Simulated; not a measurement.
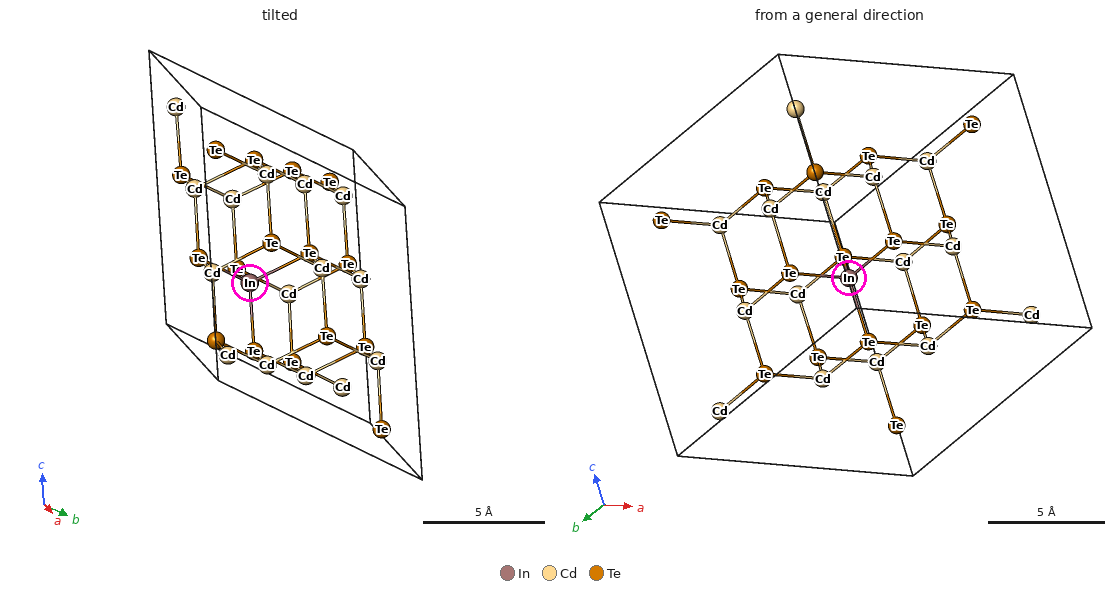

Crystal structure, ball-and-stick style, seen slightly off an axis and from a general direction. The supercell is outlined; an atom on or near a face, edge or corner is repeated at each equivalent position. The host is CdTe, in a cell of 32 sites, and the cell carries a charge of +1. A ring marks the defect's site.

> Name the defect and give its surroundings.

Indium on a cadmium site (a substitutional impurity). It is bonded to four Te in a tetrahedral arrangement at about 2.9 Å.

The atoms were relaxed in the host's cell with the program, DFT PBE, scalar-relativistic, plane waves, PAW.

The PBE relaxation behind this (32 atoms in its input) took 1.9 min of wall time on 8 threads of Arm Neoverse V1, with a peak memory of 3.8 GiB. The machine was shared with other jobs. The program was a development build.
